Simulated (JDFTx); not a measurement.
The calculation's input:

```
lattice \
    0.0000000000     4.2056039641     4.2056039641 \
    4.2056039641     0.0000000000     4.2056039641 \
    4.2056039641     4.2056039641     0.0000000000
coords-type Lattice
ion Hf     0.0000000000     0.0000000000     0.0000000000 1
ion N      0.5000000000     0.5000000000     0.5000000000 1

ion-species pseudo/Hf.upf
ion-species pseudo/N.upf
elec-cutoff 42
elec-ex-corr gga-PBE
kpoint-folding 10 10 10
elec-smearing Fermi 0.0018374661
elec-n-bands 14
electronic-SCF nIterations 100 energyDiffThreshold 1e-08
electronic-minimize nIterations 30 energyDiffThreshold 1e-7
forces-output-coords Cartesian

dump-name run.$VAR
dump End Ecomponents EigStats BandEigs Kpoints Forces Stress ElecDensity Dtot KEdensity
```

Command:

```sh
jdftx -c 1 -i HfN.in -o HfN.out
```

Below, planes, directions and counts refer to the conventional cell (a = 4.45 Å, b = 4.45 Å, c = 4.45 Å, α = 90.00°, β = 90.00°, γ = 90.00°).

Space group Fm-3m; computed pressure about 19 GPa in this cell.

These are results of JDFTx, Kohn-Sham DFT of a periodic cell, PBE, PseudoDojo-SR-PBE-0.5-standard, not measurements.

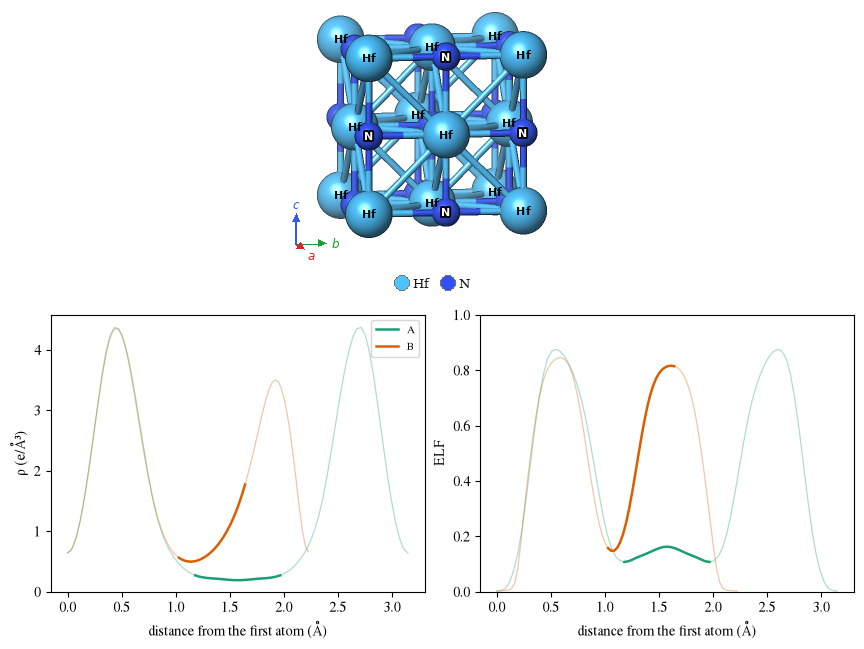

HfN. Valence electron density and ELF along straight lines between neighbouring atoms. Thin, pale parts lie inside the atomic spheres. The structure is drawn too.

In a pseudopotential calculation such maps are meaningful between the atoms, not at the nuclei.

> Which curve belongs to which contact (Hf–Hf and Hf–N)? The first atom named is at distance zero.

Curve A: Hf–Hf (3.15 Å): the density is about 0.19 e/Å³ at the midpoint; the ELF is about 0.15 at the midpoint: no shared electron pair shows on this line. Curve B: Hf–N (2.23 Å): ρ is about 0.5 e/Å³ halfway; the ELF peaks at about 0.80 in the valence shell of N, 0.6 Å from its nucleus, and is about 0.15 at the midpoint (no localised pair shows between them).

Time and hardware: the PBE equation of state behind this (2 atoms in its input) took 21 s on one thread of AMD EPYC 9R45 (Zen 5). The host was shared, so the time is rough.
